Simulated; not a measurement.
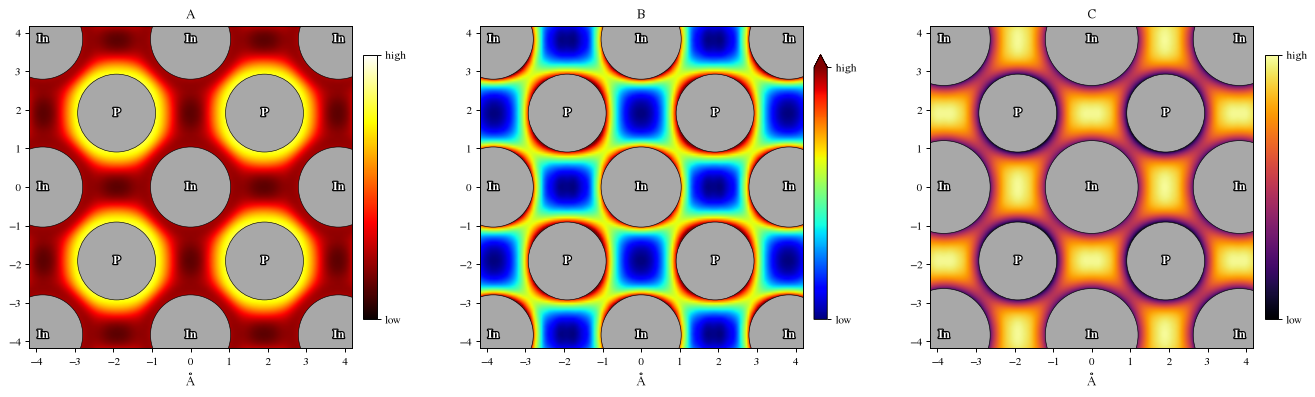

InP: 3 fields on the (001) plane of the conventional cell, with unlabelled colour scales. Grey discs cover the atomic cores.

Space group I4mm; not relaxed (largest force 0.4 eV/Å); PAW files of the earlier set (soft_1).

Level of theory: DFT LDA, scalar-relativistic, plane waves, PAW.

Which field does each panel show? The fields are: electron localisation function, electrostatic potential energy of an electron and valence pseudo-density.

Panel A: electron localisation function. Panel B: valence pseudo-density. Panel C: electrostatic potential energy of an electron (low next to the atoms, rising into the space between them). From the grid: In–P (2.71 Å): the density is about 0.32 e/Å³ at the midpoint; the ELF peaks at about 0.85 in the valence shell of P, 0.8 Å from its nucleus, and is about 0.45 at the midpoint.

Run time: the LDA single point behind this (2 atoms in its input) needed 33 s (wall time) on one thread of Arm Neoverse N1, with a peak memory of 0.4 GiB. The host was shared, and the program was a development build.
